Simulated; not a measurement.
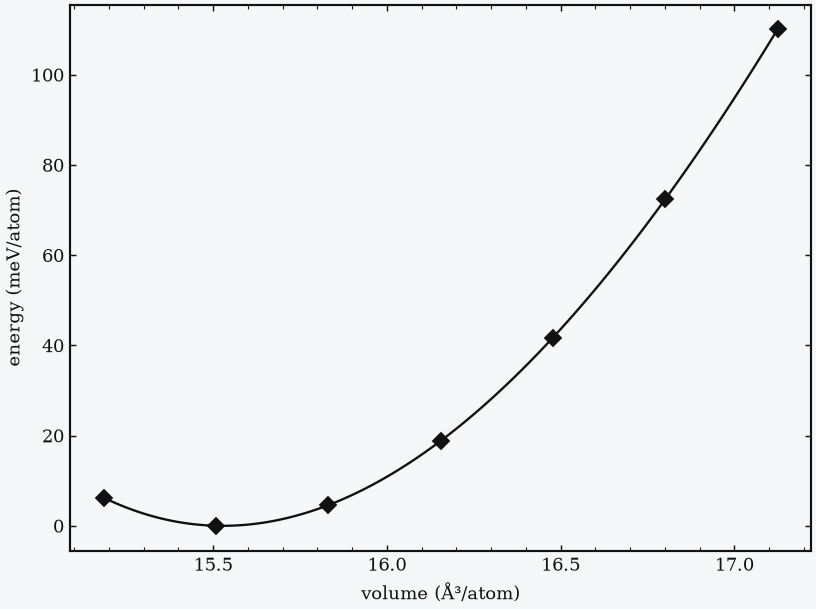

The plot gives the computed energy against volume for NbRu, space group C2/m (No. 12).

Cell as given: a = 2.847 Å, b = 2.847 Å, c = 4.237 Å, α = 90.16°, β = 90.16°, γ = 70.21°; 2 atoms.

Computed with an electronic-structure code: plane-wave DFT, no spin polarisation; energies at scaled volumes of the given cell, shape and fractions fixed, counted from the fit's minimum, third-order Birch-Murnaghan fit. Level: HSE06.

k mesh 6×6×4; occupations Fermi–Dirac; smearing width 0.05 eV; potentials built-in PAW; wave cutoff 420 eV; density cutoff 1680 eV.

### Give the fitted equation-of-state parameters.

A third-order Birch–Murnaghan fit gives V0 = 15.53 Å³/atom, B0 = 255 GPa and B′ = 4.3.

Limits of the calculation: coarse k mesh; the atomic fractions, and in a volume scan the shape, are frozen while scaling, which makes layered, chain and framework solids too stiff.

The computed values:

| volume (Å³/atom) | energy (meV/atom) |
| --- | --- |
| 15.19 | 6 |
| 15.51 | 0 |
| 15.83 | 5 |
| 16.16 | 19 |
| 16.48 | 42 |
| 16.80 | 72 |
| 17.12 | 110 |

The HSE06 equation of state behind this (2 atoms in its input) took 2.2 min of wall time on 2 threads of AMD EPYC 7R13 (Zen 3). The host was shared, and the program was a development build.
